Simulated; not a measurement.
System: AlB2-type Be$_{2}$Hf, space group P6/mmm (No. 191), 3 atoms in the cell.

```cif
data_structure
_symmetry_space_group_name_H-M 'P6/mmm'
_symmetry_Int_Tables_number 191
_cell_length_a 3.7795
_cell_length_b 3.7795
_cell_length_c 3.1700
_cell_angle_alpha 90.000
_cell_angle_beta 90.000
_cell_angle_gamma 120.000
_cell_volume 39.22
loop_
_atom_site_label
_atom_site_type_symbol
_atom_site_symmetry_multiplicity
_atom_site_Wyckoff_symbol
_atom_site_fract_x
_atom_site_fract_y
_atom_site_fract_z
_atom_site_occupancy
Hf1 Hf 1 a 0.00000 0.00000 0.00000 1
Be1 Be 2 d 0.66667 0.33333 0.50000 1
```

Level of theory: PBEsol, all-electron LAPW, no spin polarisation, no spin-orbit coupling, 8×8×8 k mesh, Fermi-Dirac smearing of 0.05 eV.

What does the calculation give for the electronic structure? The path is Γ–M–K–Γ–A–L–H–A.

A metal: 3 bands cross the Fermi level along this path. Bands cross the Fermi level on Γ–M, K–Γ, Γ–A, A–L and H–A, and not on M–K and L–H. At K the nearest levels lie 3.71 eV below and 2.10 eV above the Fermi level.

Spin-orbit coupling is left out, which matters for Hf. The cell comes from a database of computed structures, and whether it is the stable form of this composition wasn't checked. Bands are joined in order of energy, so crossings between the computed points show as kinks or gaps.

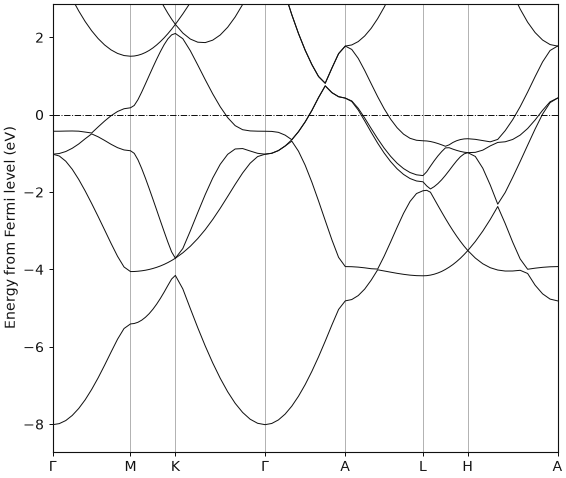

Band structure. Energies are counted from the Fermi level. The path runs straight from each named point to the next.

The PBEsol band structure behind this (3 atoms in its input) took 9.6 s of wall time on 2 threads of Arm Neoverse V1, with a peak memory of 0.31 GiB. Launch command: `dft run input.yaml --threads 2 --pin off --max-ram 8192MiB --backend cpu --events-out ev --progress --plain --runs-dir out`. The host was shared, and the program was a development build.
